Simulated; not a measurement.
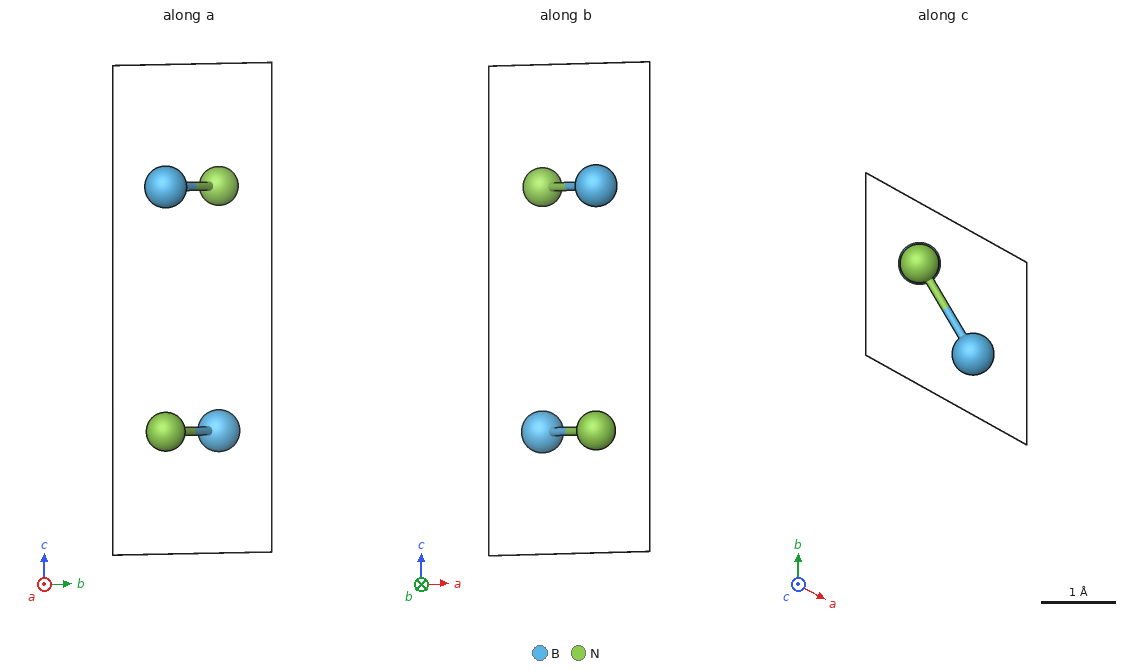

A ball-and-stick rendering, viewed along the a axis, along the b axis and along the c axis. Thin lines show the unit cell, with boundary atoms drawn in all their periodic places.

Edges and angles: a = 2.504 Å, b = 2.482 Å, c = 6.662 Å, α = 89.57°, β = 88.85°, γ = 119.13°.

Question: Determine the stoichiometry.

Answer: BN. The cell holds 2 B, 2 N, counting shared atoms by their share.

Question: Describe the connectivity.

Answer: The contacts within bonding distance build BN layers parallel to (001).

The initial geometry was a structure as deposited in the Crystallography Open Database. The cell was then strained or its atoms displaced on purpose. It was run through an electronic-structure code as a DFT input.

Cost: the run behind this (4 atoms in its input) took 4.8 s on one thread of Arm Neoverse V2, with a peak memory of 0.37 GiB. The host was shared with other jobs. The program was a development build.
